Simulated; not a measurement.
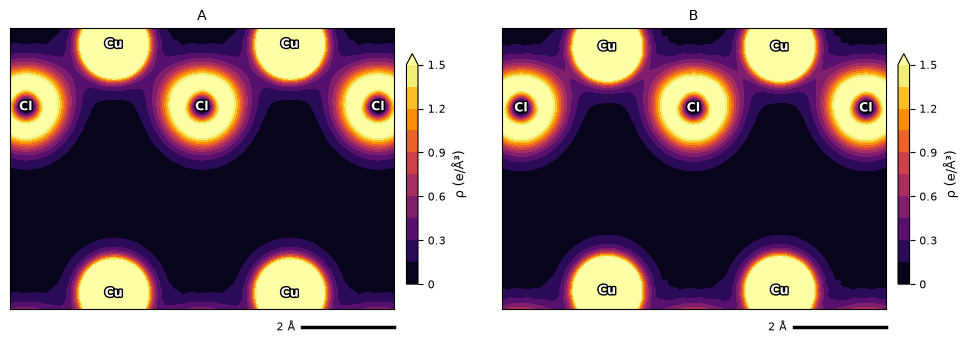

CuCl. The valence charge density (pseudo) of two cells that differ in size, on the (101̄) plane of each (indices in the axes of the calculation cell), at one length scale and on one colour scale: A has 20.0 Å³ an atom and B 18.8.

Theory: DFT PBE, scalar-relativistic, plane waves, PAW.

The density is the valence pseudo-density of a PAW calculation; it isn't the true density close to the nuclei.

The larger cell:

```xyz
2
Lattice="1.9179 1.1073 3.1316 -1.9179 1.1073 3.1316 0.0000 -2.2146 3.1316" Properties=species:S:1:pos:R:3 pbc="T T T"
Cu    0.0000    0.0000    0.0801
Cl    0.0000    0.0000    7.1256
```

The smaller cell: a = 3.757 Å, b = 3.757 Å, c = 3.757 Å, α = 60.01°, β = 60.01°, γ = 60.01°.

What does the compression do to the bonding and the properties?

Answer. From the larger cell to the smaller, Cu–Cl goes from 2.35 to 2.30 Å, and the density at its midpoint from 0.45 to 0.5 e/Å³; the pressure goes from 0.0 to 3.5 GPa; the Kohn–Sham gap goes from 0.53 eV to 0.65 eV.

Wall time of the runs with 2 atoms in the input: PBE fixed-volume relaxation, 25 s; PBE cell relaxation, 79 s. They ran on one thread of Intel Xeon Platinum 8488C (Sapphire Rapids). The times give a sense of scale, and aren't a controlled comparison. The hosts were shared, and the program was a development build.
